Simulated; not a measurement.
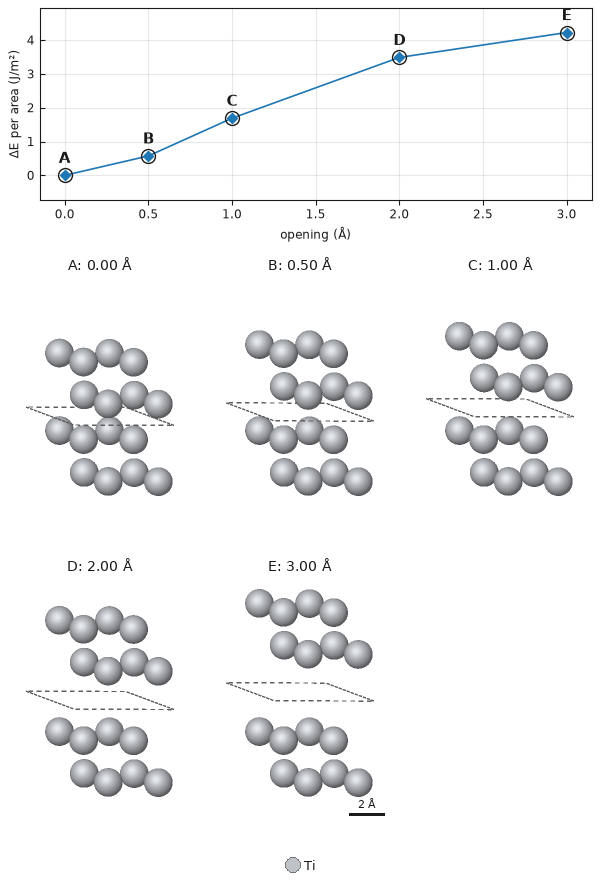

A crystal of Ti (P6_3/mmc): the crystal is pulled apart rigidly along the normal of the (0 0 1) plane of the conventional cell, at a cut between a plane of Ti below and one of Ti above, 2.30 Å apart. One cut stands in each cell, which starts 13.8 Å high; nothing is relaxed, and the dashed outline marks the cut. The lettered frames are marked on the plot. Style: spheres-only. Shown: the layers on both sides of the cut, from the side, nearly along the cut plane.

The calculation used DFT PBEsol, scalar-relativistic, plane waves, PAW. (plane-wave cutoff 420 eV; k-point mesh 23 × 23 × 5; occupations gaussian; smearing width 0.15 eV; no spin polarisation). Energies (free energies at the smearing named) are counted from the relaxed crystal.

> Describe the profile.

At the widest opening, 3.00 Å, the energy has risen by 4.223 J/m², and it is still rising, so the work of separation is somewhat larger. The steepest rise lies between 0.50 Å and 1.00 Å, with a mean traction of about 22 GPa.

Time and hardware: 5 of the runs behind this (PBEsol single point; inputs of 6 atoms) took 22 to 42 s of wall time each (median 31 s), on 2 threads of Intel Xeon Platinum 8259CL (Skylake/Cascade Lake). The hosts were shared with other jobs. The program was a development build.
